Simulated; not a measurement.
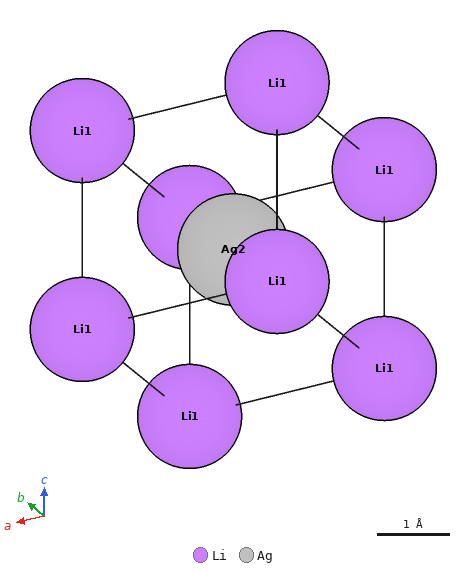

A crystal of LiAg (a generated structure, set up in Pm-3m), before the relaxation. A spheres-only model of the cell of the calculation, seen from a free direction.

Case: Be → Li, Pd → Ag on all its sites, cell and atoms relaxed.

Computed with DFT PBEsol, scalar-relativistic, plane waves, PAW.

Input file:
```yaml
crystal:
  lattice:
    - [3.0922729652, 0.0, 0.0]
    - [0.0, 3.0922729652, 0.0]
    - [0.0, 0.0, 3.0922729652]
  atoms:
    - { symbol: Li, position: [0.0, 0.0, 0.0] }
    - { symbol: Ag, position: [0.5, 0.5, 0.5] }
basis:
  ecutwfc: 420
kpoints:
  mp_grid: { grid: [14, 14, 14] }
hamiltonian:
  xc: pbesol
scf:
  occupations: { method: gaussian, width: 0.1 }
output:
  forces: true
  stress: true
  eigenvalues: true
relax:
  adjacent_minimum: "off"
  f_tol: 0.01
  max_steps: 60
  cell: { stress_tol: 0.1 }
```

Run as
```bash
dft run input.yaml --threads 1 --pin off --max-ram 2560MiB --backend cpu --events-out ev --progress --plain --runs-dir out
```

Question: What does the optimiser find from here?

Answer: The energy falls by 1.2 meV per cell of the calculation in 1 accepted move (2 points after the start). All forces vanish by symmetry, so only the cell relaxes. Pressure: 0.82 GPa at the start and 0.00 GPa at the end. The SCF was repeated once at an unchanged geometry on a basis and grid sized afresh for the cell, which shifted the energy by 0.1 meV per cell of the calculation at most. The atoms keep their places relative to the cell (all moves are under 0.005 Å). Cell: a = b = c 3.092 → 3.109 Å (+0.5 %). Volume +1.6 %. Among the contacts that change: Li1–Ag2 2.678 → 2.693 Å. The space group stays Pm-3m (No. 221).

Time and hardware: the PBEsol cell relaxation behind this (2 atoms in its input) needed 8 s of wall time on one thread of Arm Neoverse V2, with a peak memory of 0.34 GiB. The host was shared, so the time is rough. The program was a development build.
